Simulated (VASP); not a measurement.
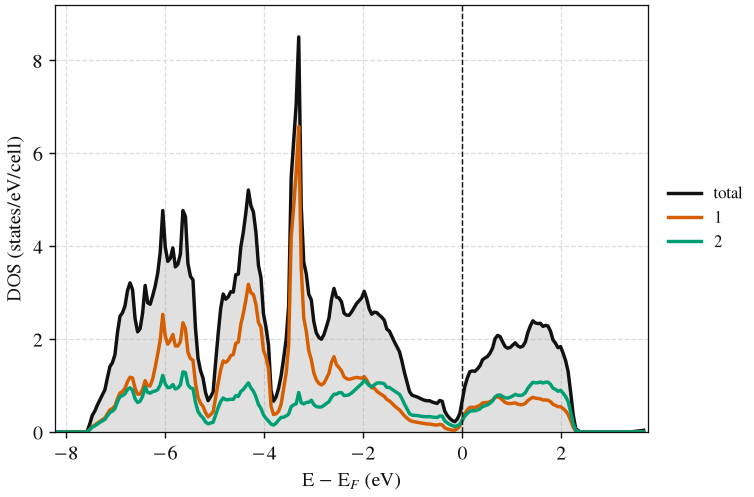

Density of states. Energies are counted from the Fermi level. The partial curves are projected inside the PAW spheres; the rest of the total lies in parts that aren't drawn and between the spheres.

System: CdI2-type PtSe$_{2}$, space group P-3m1 (No. 164), 3 atoms in the cell; a = 3.768 Å, c = 4.820 Å (hexagonal axes).

Level of theory: PBE, VASP PAW PBE potentials, release 64 (Pt, Se), no spin polarisation, no spin-orbit coupling, 9×9×5 k mesh in the self-consistent step, 520 eV cutoff, Gaussian smearing of 0.03 eV; code VASP 6.6.1.

Question: The numbered curves are projections. Which is which? The candidates: Pt, Se.

Answer: 1 is Pt; 2 is Se.

Question: Metal or insulator, and how many states lie at the Fermi level?

Answer: It is a metal. The density of states is about 0.67 per eV and cell at the Fermi level (mean within 0.1 eV) and changes fast nearby: within 0.3 eV it runs from 0.22 to 1.3 per eV and cell.

The density of states was taken on a 14×14×8 mesh with the tetrahedron method. Spin-orbit coupling is left out, which matters for Pt and Se. The k mesh is thin for a metal, so its Fermi level is uncertain. The cell was derived from a database entry in an earlier step, so it needn't be the measured one.

Timing: the VASP run behind this (3 atoms in its input) took 40 s of wall time on 2 MPI ranks of AMD EPYC 9R14 (Zen 4). Command: `mpirun -np 2 vasp_std > vasp.out`. The host was shared, so the time is rough.
